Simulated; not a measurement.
Ba$_{4}$Ti$_{4}$O$_{12}$F: several calculations on one system

**1. Relaxation**

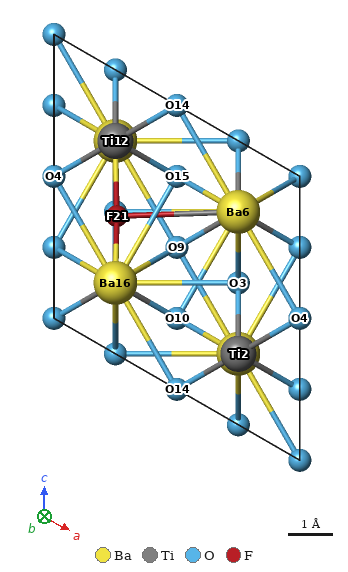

A defect cell of composition Ba$_{4}$Ti$_{4}$O$_{12}$F (cell charge −1), before the relaxation. The picture is a ball-and-stick view of the cell of the calculation (origin shifted), seen along the b axis.

It is an interstitial F in Pm-3m BaTiO3. The run was meant to prepare an end point of a later path (interstitial hop) calculation, from a guessed geometry.

Computed with DFT PBE-D3(BJ), scalar-relativistic, plane waves, PAW.

Input
```yaml
crystal:
  lattice:
    - [-4.007682, 4.007682, 4.007682]
    - [4.007682, -4.007682, 4.007682]
    - [4.007682, 4.007682, -4.007682]
  atoms:
    - { symbol: Ba, position: [0.5, 0.5, 0.5] }
    - { symbol: Ti, position: [0.0, 0.0, 0.0] }
    - { symbol: O, position: [0.0, 0.25, 0.25] }
    - { symbol: O, position: [0.25, 0.0, 0.25] }
    - { symbol: O, position: [0.25, 0.25, 0.0] }
    - { symbol: Ba, position: [0.0, 0.0, 0.5] }
    - { symbol: Ti, position: [0.5, 0.5, 0.0] }
    - { symbol: O, position: [0.5, 0.75, 0.25] }
    - { symbol: O, position: [0.75, 0.5, 0.25] }
    - { symbol: O, position: [0.75, 0.75, 0.0] }
    - { symbol: Ba, position: [0.0, 0.5, 0.0] }
    - { symbol: Ti, position: [0.5, 0.0, 0.5] }
    - { symbol: O, position: [0.5, 0.25, 0.75] }
    - { symbol: O, position: [0.75, 0.0, 0.75] }
    - { symbol: O, position: [0.75, 0.25, 0.5] }
    - { symbol: Ba, position: [0.5, 0.0, 0.0] }
    - { symbol: Ti, position: [0.0, 0.5, 0.5] }
    - { symbol: O, position: [0.0, 0.75, 0.75] }
    - { symbol: O, position: [0.25, 0.5, 0.75] }
    - { symbol: O, position: [0.25, 0.75, 0.5] }
    - { symbol: F, position: [0.5055053, 0.2452771, 0.2377053] }
total_charge: -1
basis:
  ecutwfc: 420.0
kpoints:
  mp_grid: { grid: [2, 2, 2] }
hamiltonian:
  xc: pbe
  dispersion: d3bj
scf:
  occupations: { method: gaussian, width: 0.05 }
  lower_state_search: "off"
relax:
  f_tol: 0.03
  max_steps: 60
  adjacent_minimum: "off"
output:
  write_density: true
  write_potential: true
  elf: true
  volumetric_format: npy
```

Launched with:
```bash
dft run input.yaml --threads 2 --pin off --max-ram 5120MiB --backend cpu --events-out ev --progress --plain --runs-dir out
```

**What does the optimiser find from here?**

O9 moves most: 0.85 Å along [1 1 0]. Largest moves by element: O 0.85 Å, F 0.67 Å, Ti 0.41 Å, Ba 0.31 Å. The lattice vectors keep their values. Some distances before and after: Ba1–O9 2.834 → 3.799 Å, O9–Ba16 2.834 → 3.779 Å, Ti7–F21 2.793 → 2.071 Å, Ti7–O19 2.004 → 2.677 Å. Near contacts open, among them: Ba1–O9 (2.83 → 3.80 Å), O9–Ba16 (2.83 → 3.78 Å), Ti7–O19 (2.00 → 2.68 Å). Bond angles that change, for instance: Ti7–O9–Ti17 180.0° → 125.5°, Ba1–F21–Ba16 177.0° → 133.1°, O5–Ti7–O9 90.0° → 128.9°. Over 13 geometry steps the energy falls by 4.633 eV per cell of the calculation. Largest force component: 7.5 eV/Å at the start, 0.012 eV/Å at the end.

The end point in the same view:

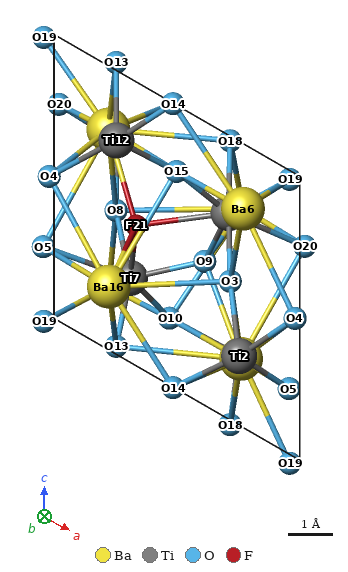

Limits of the set-up: the periodic images lie only 6.9 Å apart, so the values are limited by the cell's size; the cell is charged, on a uniform background, and energies carry no finite-size correction.

**2. Relaxation**

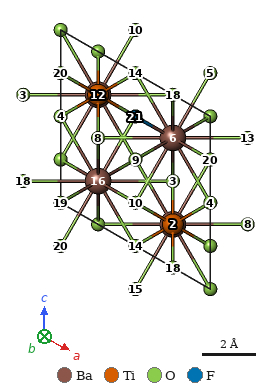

Starting structure of a defect cell of composition Ba₄Ti₄O₁₂F (cell charge −1). A ball-and-stick model of the cell of the calculation (origin shifted), seen along the b axis.

It is an interstitial F in Pm-3m BaTiO3. The run was meant to prepare an end point of a later path (interstitial hop) calculation, from a guessed geometry.

Method: DFT PBE-D3(BJ), scalar-relativistic, plane waves, PAW.

Input
```yaml
crystal:
  lattice:
    - [-4.007682, 4.007682, 4.007682]
    - [4.007682, -4.007682, 4.007682]
    - [4.007682, 4.007682, -4.007682]
  atoms:
    - { symbol: Ba, position: [0.49999995, 0.49999995, 0.49999995] }
    - { symbol: Ti, position: [0.0, 0.0, 0.0] }
    - { symbol: O, position: [0.0, 0.24999998, 0.24999998] }
    - { symbol: O, position: [0.24999998, 0.0, 0.24999998] }
    - { symbol: O, position: [0.24999998, 0.24999998, 0.0] }
    - { symbol: Ba, position: [0.0, 0.0, 0.49999995] }
    - { symbol: Ti, position: [0.49999995, 0.49999995, 0.0] }
    - { symbol: O, position: [0.49999995, 0.74999993, 0.24999998] }
    - { symbol: O, position: [0.74999993, 0.49999995, 0.24999998] }
    - { symbol: O, position: [0.74999993, 0.74999993, 0.0] }
    - { symbol: Ba, position: [0.0, 0.49999995, 0.0] }
    - { symbol: Ti, position: [0.49999995, 0.0, 0.49999995] }
    - { symbol: O, position: [0.49999995, 0.24999998, 0.74999993] }
    - { symbol: O, position: [0.74999993, 0.0, 0.74999993] }
    - { symbol: O, position: [0.74999993, 0.24999998, 0.49999995] }
    - { symbol: Ba, position: [0.49999995, 0.0, 0.0] }
    - { symbol: Ti, position: [0.0, 0.49999995, 0.49999995] }
    - { symbol: O, position: [0.0, 0.74999993, 0.74999993] }
    - { symbol: O, position: [0.24999998, 0.49999995, 0.74999993] }
    - { symbol: O, position: [0.24999998, 0.74999993, 0.49999995] }
    - { symbol: F, position: [0.74570006, 0.7366179, 0.49620045] }
total_charge: -1
basis:
  ecutwfc: 420.0
kpoints:
  mp_grid: { grid: [2, 2, 2] }
hamiltonian:
  xc: pbe
  dispersion: d3bj
scf:
  occupations: { method: gaussian, width: 0.05 }
  lower_state_search: "off"
relax:
  f_tol: 0.03
  max_steps: 60
  adjacent_minimum: "off"
```

Launched with:
```bash
dft run input.yaml --threads 2 --pin off --max-ram 5120MiB --backend cpu --events-out ev --progress --plain --runs-dir out
```

**What does the optimiser find from here?**

Over 13 geometry steps the energy falls by 4.553 eV per cell of the calculation. Largest force component: 6.6 eV/Å at the start, 0.02 eV/Å at the end. O9 moves most: 0.85 Å along [0 −1 −1]. By element the largest moves are O 0.85 Å, F 0.67 Å, Ti 0.41 Å, Ba 0.31 Å. The lattice vectors keep their values. Among the contacts that change: Ba6–O9 2.834 → 3.799 Å, Ba1–O9 2.834 → 3.785 Å, Ti17–F21 2.783 → 2.070 Å, Ti17–O19 2.004 → 2.679 Å. Near contacts open, among them: Ba6–O9 (2.83 → 3.80 Å), Ti17–O19 (2.00 → 2.68 Å). Bond angles that change, for instance: Ti7–O9–Ti17 180.0° → 125.3°, Ba1–F21–Ba6 176.8° → 133.0°, O9–Ti17–O18 90.0° → 128.9°.

After the run, drawn alike:

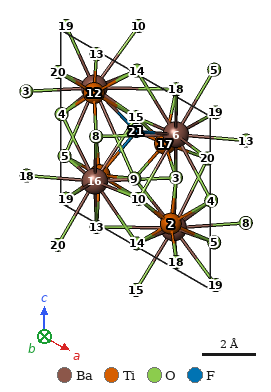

Limits of the set-up: the periodic images lie only 6.9 Å apart, so the values are limited by the cell's size; the cell is charged, on a uniform background, and energies carry no finite-size correction.

**3. Path**

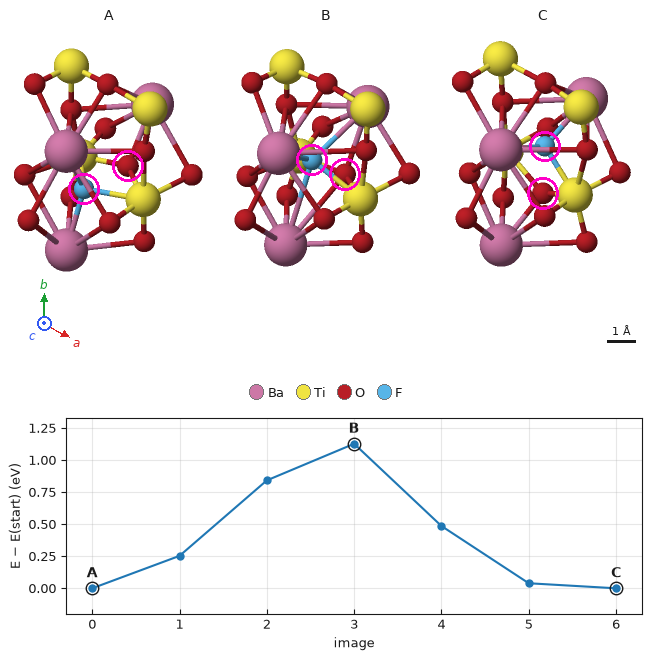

NEB run on BaTiO$_{3}$ with an interstitial F (21 atoms in the cell, charge -1). Images are numbered from 0 (start) to 6 (end). Frames A to C are images 0, 3, 6. A ball-and-stick model of the atoms within 3.9 Å of the middle of the path, seen along the c axis. The atoms that move most are ringed. Bonds to atoms that aren't drawn are left out.

These are results of DFT PBE-D3(BJ), scalar-relativistic, plane waves, PAW, not measurements.

Input file:
```yaml
crystal:
  lattice:
    - [-4.007682, 4.007682, 4.007682]
    - [4.007682, -4.007682, 4.007682]
    - [4.007682, 4.007682, -4.007682]
  atoms:
    - { symbol: Ba, position: [0.47104392, 0.49045658, 0.5255541] }
    - { symbol: Ti, position: [0.0032477, -0.01074453, -0.00630168] }
    - { symbol: O, position: [-0.03291333, 0.24260116, 0.23894475] }
    - { symbol: O, position: [0.23076626, -0.01072791, 0.24008105] }
    - { symbol: O, position: [0.2064059, 0.22904666, -0.01931306] }
    - { symbol: Ba, position: [0.01885347, 0.02324546, 0.52029511] }
    - { symbol: Ti, position: [0.55921422, 0.5063915, 0.04664543] }
    - { symbol: O, position: [0.50252257, 0.73434142, 0.25620635] }
    - { symbol: O, position: [0.8633362, 0.60547131, 0.2575177] }
    - { symbol: O, position: [0.72008797, 0.74063585, -0.01456894] }
    - { symbol: Ba, position: [0.01099274, 0.48854256, -0.01231969] }
    - { symbol: Ti, position: [0.50385298, -0.02438436, 0.50369031] }
    - { symbol: O, position: [0.50321484, 0.25643937, 0.77775311] }
    - { symbol: O, position: [0.73430751, -0.00999388, 0.7481371] }
    - { symbol: O, position: [0.74816683, 0.23504931, 0.5162454] }
    - { symbol: Ba, position: [0.47307899, -0.05267869, -0.02673215] }
    - { symbol: Ti, position: [-0.03957134, 0.46960515, 0.47572298] }
    - { symbol: O, position: [-0.0337024, 0.73788155, 0.73355472] }
    - { symbol: O, position: [0.20862678, 0.49485037, 0.71861643] }
    - { symbol: O, position: [0.26997382, 0.75965228, 0.513519] }
    - { symbol: F, position: [0.58399969, 0.33959592, 0.2444573] }
total_charge: -1
basis:
  ecutwfc: 420.0
kpoints:
  mp_grid: { grid: [2, 2, 2] }
hamiltonian:
  xc: pbe
  dispersion: d3bj
scf:
  occupations: { method: gaussian, width: 0.05 }
  lower_state_search: "off"
neb:
  images: 5
  f_tol: 0.05
  initial_path: idpp
  max_iterations: 80
  final_atoms:
    - { symbol: Ba, position: [0.47444841, 0.50036478, 0.52727599] }
    - { symbol: Ti, position: [-0.01380201, -0.00922581, -0.00302549] }
    - { symbol: O, position: [0.02069262, 0.26537749, 0.28001208] }
    - { symbol: O, position: [0.25602219, 0.01411651, 0.26578127] }
    - { symbol: O, position: [0.2762284, 0.27244317, 0.03350271] }
    - { symbol: Ba, position: [0.01938592, 0.05437911, 0.52904737] }
    - { symbol: Ti, position: [0.50947343, 0.51516138, 0.0395423] }
    - { symbol: O, position: [0.4872603, 0.7686243, 0.25204134] }
    - { symbol: O, position: [0.74271195, 0.39422403, 0.13635275] }
    - { symbol: O, position: [0.7720297, 0.76752451, 0.03393068] }
    - { symbol: Ba, position: [0.00497796, 0.5019817, -0.01876836] }
    - { symbol: Ti, position: [0.47198615, -5.567e-05, 0.49600169] }
    - { symbol: O, position: [0.48965753, 0.24356886, 0.73004133] }
    - { symbol: O, position: [0.75905883, 0.009792, 0.7694774] }
    - { symbol: O, position: [0.75352755, 0.27496084, 0.49679102] }
    - { symbol: Ba, position: [0.47790996, -0.02301092, -0.01089049] }
    - { symbol: Ti, position: [-0.05252144, 0.4877421, 0.44085621] }
    - { symbol: O, position: [0.02294667, 0.77480161, 0.79358428] }
    - { symbol: O, position: [0.28646248, 0.51011275, 0.79163415] }
    - { symbol: O, position: [0.2319813, 0.75380611, 0.49748918] }
    - { symbol: F, position: [0.7552615, 0.6599284, 0.41552238] }
  order_check: true
```

Command:
```bash
dft run input.yaml --threads 2 --pin off --max-ram 5120MiB --backend cpu --events-out ev --progress --plain --runs-dir out
```

Question: What happens along the path, and what is the barrier?

Answer: The F atom travels furthest, 1.82 Å from end to end, along [1 2 1], on a path that bends up to 0.28 Å away from the straight line. It doesn't move alone: O (1.20 Å) moves with it. The barrier is about 1.13 eV in both directions, with image 3 at the top; the ends have the same energy. The band converged in 36 iterations. The climbing image converged on the top of the path. A check of its curvatures didn't confirm a first-order saddle.

Limits of the set-up: the periodic images lie only 6.9 Å apart, so the values are limited by the cell's size; the cell is charged, on a uniform background, and energies carry no finite-size correction.

The run took 11 min on 2 threads of Intel(R) Xeon(R) 6975P-C (Granite Rapids), on a shared host, peak memory 1.5 GiB.
